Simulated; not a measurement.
Geometry relaxation of Al₉In₈Sb₁₅ (charge −2) (part 1 of 3)

System: Al₉In₈Sb₁₅ (defect cell, 32 atoms in the cell, total charge −2).
Method: DFT PBE, scalar-relativistic, plane waves, PAW, no spin polarisation.

The structure derives from a Materials Project entry. It belongs to a series of runs on one base structure; here: Al on a Sb site (g), charge -2, atoms relaxed at the host's cell.

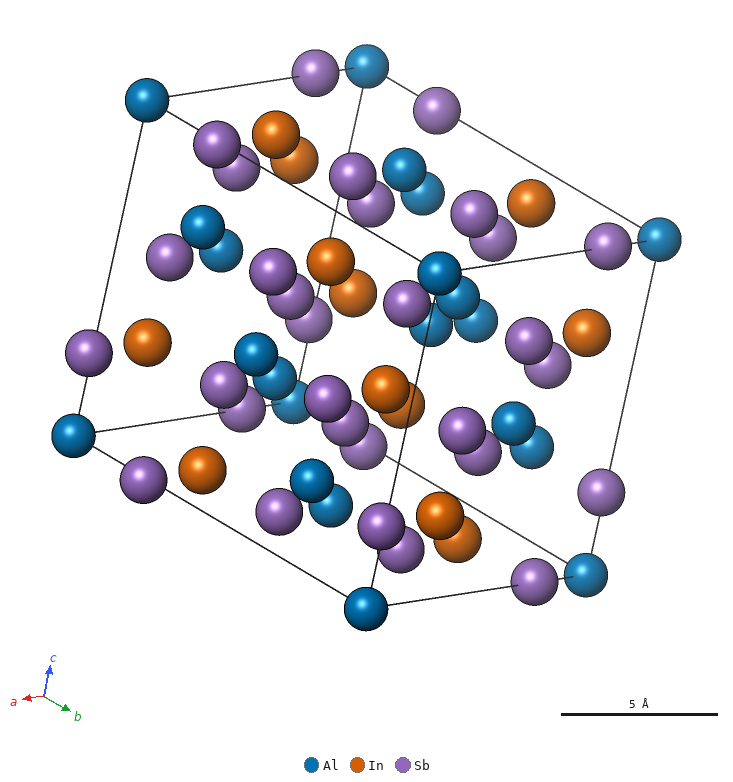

*The starting structure (spheres-only view of the cell of the calculation, seen at an oblique angle). An atom can appear more than once, as a periodic image.*

Results in brief

```csv
quantity,value
outcome,converged
electrons treated,358
free energy,−146877.8439 eV
Fermi energy,6.633 eV
gap on the k-point mesh,1.09 eV
final volume,1059.59 Å³
largest force (length of the vector) at the end,0.017 eV/Å
hardware,"4 threads of Intel Xeon (Sapphire Rapids), 192 GiB of memory available, shared host"
wall time,2.2 min (CPU time 8.6 min)
peak memory,3.3 GiB
```

The cell is charged and computed with a neutralising background, so its energy and pressure depend on the cell and aren't those of a real crystal.

Input file
```yaml
crystal:
  lattice:
    - [0.0, 9.0766373438, 6.4307108723]
    - [9.0766373438, 0.0, -6.4307108723]
    - [-9.0766373438, 0.0, -6.4307108723]
  atoms:
    - { symbol: Al, position: [0.0018089333, 0.2518415603, 0.7504225556] }
    - { symbol: Al, position: [0.4981910667, 0.9986136223, 0.5000326269] }
    - { symbol: Al, position: [0.0051830287, 0.499510375, 0.499510375] }
    - { symbol: Al, position: [-0.002044447, -0.0034115558, 0.9965884442] }
    - { symbol: Al, position: [0.4948169713, 0.7443273463, 0.7443273463] }
    - { symbol: Al, position: [0.502044447, 0.2486328912, 0.2486328912] }
    - { symbol: Al, position: [0.0018089333, 0.7504225556, 0.2518415603] }
    - { symbol: Al, position: [0.4981910667, 0.5000326269, 0.9986136223] }
    - { symbol: In, position: [0.25, 0.2668759555, 0.485861204] }
    - { symbol: In, position: [0.7529239592, 0.0013187608, 0.2521748157] }
    - { symbol: In, position: [0.25, 0.485861204, 0.2668759555] }
    - { symbol: In, position: [0.25, 0.0009374288, 0.7462341626] }
    - { symbol: In, position: [0.7470760408, 0.7492508564, 0.4983948016] }
    - { symbol: In, position: [0.7529239592, 0.2521748157, 0.0013187608] }
    - { symbol: In, position: [0.25, 0.7462341626, 0.0009374288] }
    - { symbol: In, position: [0.7470760408, 0.4983948016, 0.7492508564] }
    - { symbol: Al, position: [0.25, 0.52362386, 0.52362386] }
    - { symbol: Sb, position: [0.7514808419, 0.259361857, 0.259361857] }
    - { symbol: Sb, position: [0.25, 0.7500469252, 0.2618666338] }
    - { symbol: Sb, position: [0.25, 0.2618666338, 0.7500469252] }
    - { symbol: Sb, position: [0.75, 0.0102545438, 0.5102545438] }
    - { symbol: Sb, position: [0.75, 0.5102545438, 0.0102545438] }
    - { symbol: Sb, position: [0.25, 0.0075040878, 0.0075040878] }
    - { symbol: Sb, position: [0.7485191581, 0.7578810151, 0.7578810151] }
    - { symbol: Sb, position: [0.0024700206, 0.9912408283, 0.2406981677] }
    - { symbol: Sb, position: [0.5032376512, 0.7440709635, 0.9937922753] }
    - { symbol: Sb, position: [0.0024700206, 0.2406981677, 0.9912408283] }
    - { symbol: Sb, position: [-0.0032376512, 0.740554624, 0.4908333123] }
    - { symbol: Sb, position: [0.4975299794, 0.4882281471, 0.2387708077] }
    - { symbol: Sb, position: [0.5032376512, 0.9937922753, 0.7440709635] }
    - { symbol: Sb, position: [-0.0032376512, 0.4908333123, 0.740554624] }
    - { symbol: Sb, position: [0.4975299794, 0.2387708077, 0.4882281471] }
  host:
    lattice:
      - [4.5383186719, 0.0, 0.0]
      - [0.0, 4.5383186719, 0.0]
      - [0.0, 0.0, 6.4307108723]
    atoms:
      - { symbol: Al, position: [0.0, 0.0, 0.0] }
      - { symbol: In, position: [0.5, 0.5, 0.5] }
      - { symbol: Sb, position: [0.0, 0.5, 0.2323865337] }
      - { symbol: Sb, position: [0.5, 0.0, 0.7676134663] }
total_charge: -2
basis:
  ecutwfc: 420
  xc_grid: 2
kpoints:
  mp_grid: { grid: [2, 2, 2], shift: [0.5, 0.5, 0.5] }
hamiltonian:
  xc: pbe
scf:
  occupations: { method: gaussian, width: 0.02 }
output:
  forces: true
  stress: false
  eigenvalues: true
  charged_corrections:
    defect_position: [0.25, 0.50880673, 0.50880673]
    epsilon: [[18.0148, 0.0, 0.0], [0.0, 18.0148, 0.0], [0.0, 0.0, 16.9512]]
  write_density: true
  write_potential: true
  elf: true
  volumetric_format: npy
relax:
  adjacent_minimum: "off"
  f_tol: 0.025
  max_steps: 45
```

Launch command:
```bash
dft run input.yaml --threads 4 --pin off --max-ram 10240MiB --backend cpu --events-out ev --progress --plain --runs-dir out
```

What the program printed
```
Engine: dft, x86_64-unknown-linux-gnu
Pseudopotentials: kind: paw
Pseudopotential: Al, paw, valence charge 3, recommended cutoff 420 eV (normal), Al.paw
Pseudopotential: In, paw, valence charge 13, recommended cutoff 420 eV (normal), In.paw
Pseudopotential: Sb, paw, valence charge 15, recommended cutoff 420 eV (normal), Sb.paw
Functional definition: PBE
  parameter kappa = 0.804
  parameter beta = 0.06672455060314922
  exchange = pbe_x(kappa = kappa, mu = beta*pi^2/3)
  correlation = pbe_c(beta = beta)
Crystal: 32 atoms, lattice volume = 1059.593 Å³
Basis set: ecut = 420 eV, 20833 PW (Γ), exchange–correlation on 150×150×150 points (8 copies of the dense FFT grid, shifted against one another)
Bands: 215, of which v1, the nominal top of the filled ones, is band 179 counted from 1 (178 counted from 0)
Symmetry: 4 space group operations
Space group: Fmm2 (ITA 42), of the structure as read, at distance tolerance 1.0e-4 Å
k-points: 3 of 8 (time reversal used)
Non-local potential: Al, projectors of the file, l = 0: 2, l = 1: 2, l = 2: 1
Non-local potential: In, projectors of the file, l = 0: 2, l = 1: 2, l = 2: 2, l = 3: 2
Non-local potential: Sb, projectors of the file, l = 0: 2, l = 1: 2, l = 2: 2, l = 3: 2
PAW form: soft (Blöchl's): semilocal exchange-correlation on the pseudo side does not see the compensation charge
PAW one-centre angular grid: Al, 110 points (default); XC on 64 Gauss nodes
PAW one-centre angular grid: In, 590 points (default); XC on 64 Gauss nodes
PAW one-centre angular grid: Sb, 590 points (default); XC on 64 Gauss nodes
Initial density: superposition of atomic densities (neutral atoms scaled as one to the charged cell's electrons: chi_scale 0, normalization atom), corrected by the library's trained network
Initial wavefunctions: pseudopotential atomic-orbital guess
Functional: x = pbe(κ = 0.804, μ = 0.2195149727645171), c = pbe(β = 0.06672455060314922)
SCF iter   1: F=—  HF=-146879.023538 eV  |F-HF|=—  |Δ(HF+E_count)|=         —  Δρ=1.29e-2  dr2=3.45e0  ethr=1.77e-3  ⟨swp⟩=6.7  Hψ=2653  notcnv=0  defer=13
preconditioner: auto → Resta (q_TF=auto, 2.277 Å⁻¹)  ε∞=3.4  [insulator: Δε(μ)=1.036 eV  Ē_g=10.690 eV  σ=0.020 eV  W_gap=1.00  n_scr=200 (ndim 8)  ℏωp=16.5 eV  f_vac=0.059  D(μ)=0.00/eV (n_scr^D=0)  ε∞_Penn≈3.4]
SCF iter   2: F=—  HF=-146877.880542 eV  |F-HF|=—  |Δ(HF+E_count)|=    1.14e0  Δρ=4.22e-3  dr2=3.39e-1  ethr=9.63e-4  ⟨swp⟩=4.0  Hψ=1313  notcnv=0  defer=89
SCF iter   3: F=—  HF=-146877.750984 eV  |F-HF|=—  |Δ(HF+E_count)|=   1.30e-1  Δρ=1.09e-3  dr2=3.02e-2  ethr=9.46e-5  ⟨swp⟩=4.3  Hψ=1132  notcnv=0  defer=89
SCF iter   4: F=—  HF=-146877.742560 eV  |F-HF|=—  |Δ(HF+E_count)|=   8.42e-3  Δρ=4.10e-4  dr2=5.60e-3  ethr=8.45e-6  ⟨swp⟩=2.0  Hψ=767  notcnv=0  defer=89
SCF iter   5: F=—  HF=-146877.743060 eV  |F-HF|=—  |Δ(HF+E_count)|=   4.99e-4  Δρ=1.40e-4  dr2=3.90e-4  ethr=1.56e-6  ⟨swp⟩=3.0  Hψ=1170  notcnv=0  defer=89
SCF iter   6: F=—  HF=-146877.743457 eV  |F-HF|=—  |Δ(HF+E_count)|=   3.97e-4  Δρ=5.75e-5  dr2=8.02e-5  ethr=1.09e-7  ⟨swp⟩=2.0  Hψ=1015  notcnv=0  defer=89
SCF iter   7: F=-146877.743513 eV  HF=-146877.743506 eV  |F-HF|=6.32e-6  |Δ(HF+E_count)|=   4.92e-5  Δρ=1.84e-5  dr2=5.06e-6  ethr=4.36e-9  ⟨swp⟩=17.3  Hψ=5966  notcnv=0
SCF 1 converged in 7 iterations: F = -146877.743513 eV  dr2 = 5.06e-6
  greatest PAW one-centre occupation: 0.995 electrons in one spin orbital (limit 2), on the Sb atom at site 30 (counted from 0), in its partial waves of l = 2
relax step   1: F+E_penalty+E_count = -146877.74351254 eV  Δ(F+E_penalty+E_count) = +0.000e0 eV  max|allowed force component| = 6.034e-1 eV/Å  Δτ_max = 0.0000 Å  (7 SCF iters, dr2 threshold 1.56e-5 eV, accepted)
Initial density: handed on by an earlier stage of this run
Initial wavefunctions: those handed on with the density
iter 1 solved again at ethr=2.94e-5 eV; its pass at ethr=3.10e-3 eV (dr2=1.05e-1 eV) is discarded
SCF iter   1: F=—  HF=-146877.788445 eV  |F-HF|=—  |Δ(HF+E_count)|=         —  Δρ=3.19e-3  dr2=1.07e-1  ethr=2.94e-5  ⟨swp⟩=2.7  Hψ=2340  notcnv=0  defer=84
preconditioner: auto → Resta (q_TF=auto, 2.277 Å⁻¹)  ε∞=3.3  [insulator: Δε(μ)=1.178 eV  Ē_g=10.934 eV  σ=0.020 eV  W_gap=1.00  n_scr=200 (ndim 8)  ℏωp=16.5 eV  f_vac=0.043  D(μ)=0.00/eV (n_scr^D=0)  ε∞_Penn≈3.3]
SCF iter   2: F=—  HF=-146877.768512 eV  |F-HF|=—  |Δ(HF+E_count)|=   1.99e-2  Δρ=1.68e-3  dr2=2.29e-2  ethr=2.94e-5  ⟨swp⟩=2.7  Hψ=1071  notcnv=0  defer=84
SCF iter   3: F=—  HF=-146877.766143 eV  |F-HF|=—  |Δ(HF+E_count)|=   2.37e-3  Δρ=3.98e-4  dr2=2.39e-3  ethr=6.38e-6  ⟨swp⟩=2.0  Hψ=704  notcnv=0  defer=84
SCF iter   4: F=—  HF=-146877.766524 eV  |F-HF|=—  |Δ(HF+E_count)|=   3.81e-4  Δρ=8.60e-5  dr2=1.55e-4  ethr=6.67e-7  ⟨swp⟩=2.0  Hψ=809  notcnv=0  defer=88
SCF iter   5: F=-146877.766564 eV  HF=-146877.766560 eV  |F-HF|=3.94e-6  |Δ(HF+E_count)|=   3.66e-5  Δρ=3.29e-5  dr2=2.02e-5  ethr=6.36e-9  ⟨swp⟩=16.3  Hψ=6234  notcnv=0
SCF 2 converged in 5 iterations: F = -146877.766564 eV  dr2 = 2.02e-5
  greatest PAW one-centre occupation: 0.995 electrons in one spin orbital (limit 2), on the Sb atom at site 22 (counted from 0), in its partial waves of l = 2
relax step   2: F+E_penalty+E_count = -146877.76656425 eV  Δ(F+E_penalty+E_count) = -2.305e-2 eV  max|allowed force component| = 4.474e-1 eV/Å  Δτ_max = 0.1749 Å  (5 SCF iters, dr2 threshold 2.28e-5 eV, accepted)
SCF iter   1: F=—  HF=-146877.846171 eV  |F-HF|=—  |Δ(HF+E_count)|=         —  Δρ=1.34e-3  dr2=1.95e-2  ethr=4.86e-5  ⟨swp⟩=5.0  Hψ=1436  notcnv=0  defer=90
preconditioner: auto → Resta (q_TF=auto, 2.277 Å⁻¹)  ε∞=3.3  [insulator: Δε(μ)=1.112 eV  Ē_g=10.951 eV  σ=0.020 eV  W_gap=1.00  n_scr=200 (ndim 8)  ℏωp=16.5 eV  f_vac=0.043  D(μ)=0.00/eV (n_scr^D=0)  ε∞_Penn≈3.3]
SCF iter   2: F=—  HF=-146877.842433 eV  |F-HF|=—  |Δ(HF+E_count)|=   3.74e-3  Δρ=7.11e-4  dr2=4.21e-3  ethr=5.44e-6  ⟨swp⟩=2.0  Hψ=1110  notcnv=0  defer=90
SCF iter   3: F=—  HF=-146877.842287 eV  |F-HF|=—  |Δ(HF+E_count)|=   1.46e-4  Δρ=1.64e-4  dr2=4.06e-4  ethr=1.18e-6  ⟨swp⟩=2.0  Hψ=921  notcnv=0  defer=90
SCF iter   4: F=—  HF=-146877.842274 eV  |F-HF|=—  |Δ(HF+E_count)|=   1.32e-5  Δρ=3.52e-5  dr2=2.43e-5  ethr=1.13e-7  ⟨swp⟩=2.0  Hψ=765  notcnv=0  defer=90
SCF iter   5: F=-146877.842281 eV  HF=-146877.842280 eV  |F-HF|=4.80e-7  |Δ(HF+E_count)|=   6.21e-6  Δρ=1.38e-5  dr2=3.76e-6  ethr=3.50e-9  ⟨swp⟩=19.7  Hψ=6385  notcnv=0
SCF 3 converged in 5 iterations: F = -146877.842281 eV  dr2 = 3.76e-6
  greatest PAW one-centre occupation: 0.995 electrons in one spin orbital (limit 2), on the Sb atom at site 27 (counted from 0), in its partial waves of l = 2
relax step   3: F+E_penalty+E_count = -146877.84228095 eV  Δ(F+E_penalty+E_count) = -7.572e-2 eV  max|allowed force component| = 8.278e-2 eV/Å  Δτ_max = 0.0614 Å  (5 SCF iters, dr2 threshold 1.25e-5 eV, accepted)
SCF iter   1: F=—  HF=-146877.843648 eV  |F-HF|=—  |Δ(HF+E_count)|=         —  Δρ=2.82e-4  dr2=8.63e-4  ethr=2.58e-6  ⟨swp⟩=3.0  Hψ=1175  notcnv=0  defer=89
preconditioner: auto → Resta (q_TF=auto, 2.277 Å⁻¹)  ε∞=3.3  [insulator: Δε(μ)=1.093 eV  Ē_g=10.942 eV  σ=0.020 eV  W_gap=1.00  n_scr=200 (ndim 8)  ℏωp=16.5 eV  f_vac=0.043  D(μ)=0.00/eV (n_scr^D=0)  ε∞_Penn≈3.3]
SCF iter   2: F=—  HF=-146877.843496 eV  |F-HF|=—  |Δ(HF+E_count)|=   1.52e-4  Δρ=1.53e-4  dr2=1.83e-4  ethr=2.41e-7  ⟨swp⟩=2.0  Hψ=752  notcnv=0  defer=89
SCF iter   3: F=—  HF=-146877.843469 eV  |F-HF|=—  |Δ(HF+E_count)|=   2.67e-5  Δρ=3.10e-5  dr2=1.32e-5  ethr=5.12e-8  ⟨swp⟩=2.0  Hψ=766  notcnv=0  defer=89
SCF iter   4: F=—  HF=-146877.843857 eV  |F-HF|=—  |Δ(HF+E_count)|=   3.88e-4  Δρ=6.20e-6  dr2=7.71e-7  ethr=3.67e-9  ⟨swp⟩=2.0  Hψ=778  notcnv=0  defer=89
SCF iter   5: F=-146877.843857 eV  HF=-146877.843857 eV  |F-HF|=2.47e-8  |Δ(HF+E_count)|=   1.76e-7  Δρ=2.30e-6  dr2=9.63e-8  ethr=2.79e-11  ⟨swp⟩=17.0  Hψ=4935  notcnv=0
SCF 4 converged in 5 iterations: F = -146877.843857 eV  dr2 = 9.63e-8
  greatest PAW one-centre occupation: 0.995 electrons in one spin orbital (limit 2), on the Sb atom at site 25 (counted from 0), in its partial waves of l = 2
relax step   4: F+E_penalty+E_count = -146877.84385717 eV  Δ(F+E_penalty+E_count) = -1.576e-3 eV  max|allowed force component| = 1.668e-2 eV/Å  Δτ_max = 0.0172 Å  (5 SCF iters, accepted)
```

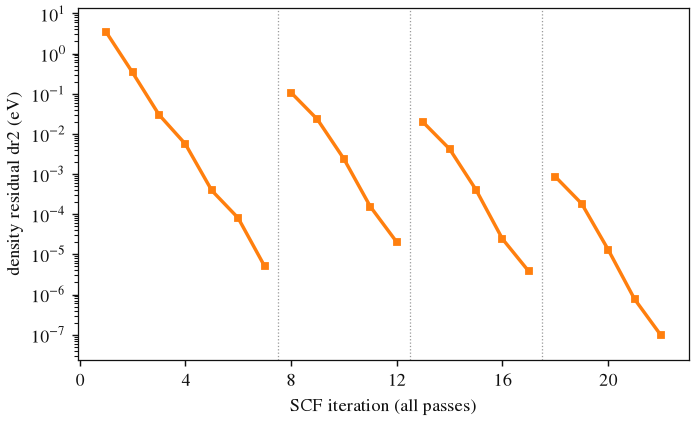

*Convergence of the self-consistent field: density residual dr2 against the SCF iteration. The dotted lines part the SCF passes of the relaxation: geometry steps, rejected trials and re-solves on a re-selected basis.*

The passes take 7, 5, 5 and 5 iterations.

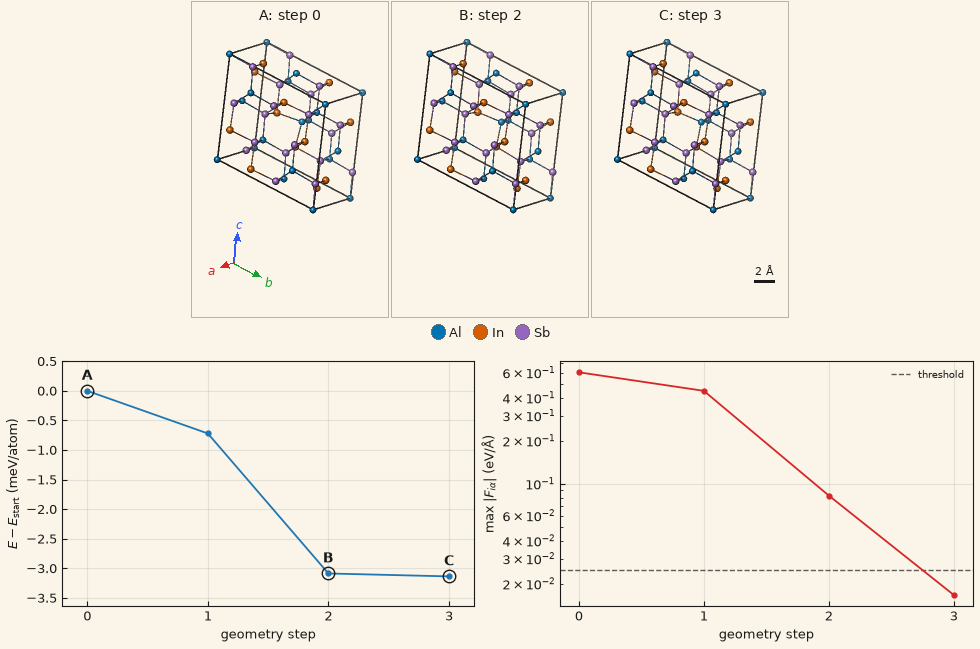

*Frames of the relaxation (ball-and-stick view of the cell of the calculation, seen slightly off an axis) above the curves, on which the letters mark them (the first geometry is step 0 here and step 1 in the log).*
